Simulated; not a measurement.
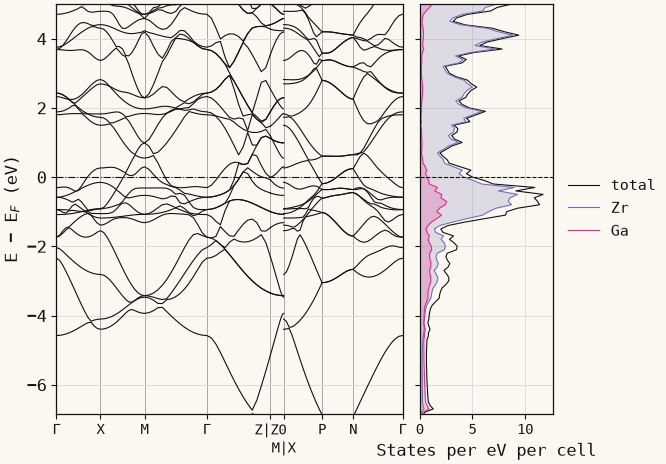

Band structure and density of states of Zr2Ga, space group I4/mcm, 6 atoms in the cell. DFT r2SCAN, scalar-relativistic, plane waves, PAW, no spin polarisation, 8×8×8 k mesh, 500 eV cutoff, Gaussian smearing of 0.1 eV. Energies are counted from the Fermi level. The partial curves are projected on Löwdin-orthogonalised atomic shells.

A metal: 4 bands cross the Fermi level along this path. At Γ the nearest levels lie 0.30 eV below and 1.80 eV above the Fermi level. The density of states at the Fermi level isn't well fixed here: it changes fast, and within 0.3 eV it runs from 3.8 to 11 per eV and cell. By projected weight, the states within 0.3 eV of the Fermi level are Zr (85 %) and Ga (15 %).

Cost: the r2SCAN single point behind this (6 atoms in its input) took 3.3 min (wall time) on one thread of Arm Neoverse V1, with a peak memory of 1.1 GiB. The host was shared with other jobs. The program was a development build.
